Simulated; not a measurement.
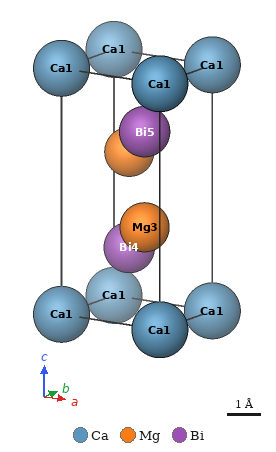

A crystal of CaMg2Bi2 (built on the database type), before the relaxation. A spheres-only model of the cell of the calculation, seen slightly off an axis.

Case: structure reported for this formula (P-3m1, No. 164).

Computed with DFT PBE, scalar-relativistic, plane waves, PAW.

Input file:
```yaml
crystal:
  lattice:
    - [4.7236010404, 0.0, 0.0]
    - [-2.3618005202, 4.0907584983, 0.0]
    - [0.0, 0.0, 7.6512]
  atoms:
    - { symbol: Ca, position: [0.0, 0.0, 0.0] }
    - { symbol: Mg, position: [0.3333333333, 0.6666666667, 0.6301] }
    - { symbol: Mg, position: [0.6666666667, 0.3333333333, 0.3699] }
    - { symbol: Bi, position: [0.3333333333, 0.6666666667, 0.2413] }
    - { symbol: Bi, position: [0.6666666667, 0.3333333333, 0.7587] }
basis:
  ecutwfc: 420
kpoints:
  mp_grid: { grid: [12, 12, 6] }
hamiltonian:
  xc: pbe
scf:
  occupations: { method: gaussian, width: 0.02 }
output:
  forces: true
  stress: true
  eigenvalues: true
relax:
  adjacent_minimum: "off"
  f_tol: 0.01
  max_steps: 80
  cell: { stress_tol: 0.05 }
```

Launched with:
```bash
dft run input.yaml --threads 1 --pin off --max-ram 2560MiB --backend cpu --events-out ev --progress --plain --runs-dir out
```

> Predict the outcome.

The largest moves relative to the cell, 0.017 Å, are those of Mg2 and Mg3. Mg3 goes along +c. By element the largest moves are Mg 0.017 Å, Bi 0.014 Å. Ca stays in place. The volume changes by +3.9 %, with a = b 4.724 → 4.790 Å (+1.4 %), c 7.651 → 7.732 Å (+1.1 %). Some distances before and after: Mg2–Bi5 2.899 → 2.949 Å, Ca1–Bi4 3.293 → 3.328 Å, Mg2–Bi4 2.975 → 3.003 Å. The space group stays P-3m1 (No. 164). After 3 accepted moves (4 points after the start) the energy has fallen by 6.1 meV per atom. Largest force component: 0.13 eV/Å at the start, 0.0024 eV/Å at the end. The pressure goes from 1.57 to 0.00 GPa. The SCF was repeated once at an unchanged geometry on a basis and grid sized afresh for the cell, which shifted the energy by 0.1 meV per atom at most.

After the run, drawn alike:

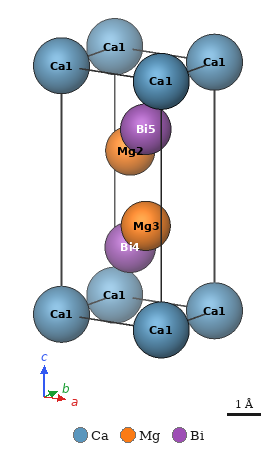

The PBE cell relaxation behind this (5 atoms in its input) needed 2.9 min (wall time) on one thread of Arm Neoverse V1, with a peak memory of 0.67 GiB. The host was shared, so the time is rough. The program was a development build.
